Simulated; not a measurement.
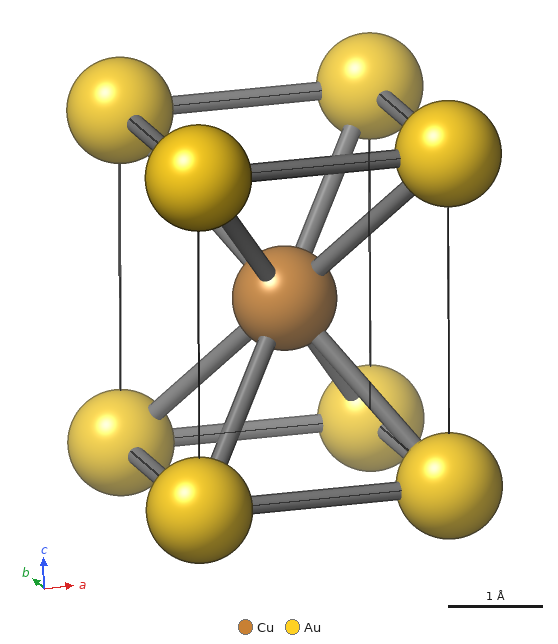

The image is a ball-and-stick drawing of a crystal, viewed slightly off an axis. Atoms at the boundary of the unit cell (the box) are drawn once for each face, edge or corner they touch.

The lattice constants are a = 2.800 Å, b = 2.800 Å, c = 3.670 Å, α = 89.43°, β = 89.43°, γ = 89.43°.

### Work out the formula from the picture.

CuAu. The cell holds 1 Cu, 1 Au, counting shared atoms by their share.

### Describe the connectivity.

The bonds build a three-dimensional framework.

### Identify the parent structure behind the distortion.

Strictly the space group is C2/m (No. 12, within 0.01 Å). It is a distorted form of a primitive tetragonal structure, space group P4/mmm (No. 123) within 0.25 Å: CuAu (L1₀) type.

Provenance: a structure as deposited in the Crystallography Open Database. The cell was then strained or its atoms displaced on purpose. It was run through an electronic-structure code as a DFT input.

The run behind this (2 atoms in its input) took 3.3 min (wall time) on one thread of Intel Xeon Platinum 8375C (Ice Lake), with a peak memory of 1.9 GiB. The host was shared, and the program was a development build.
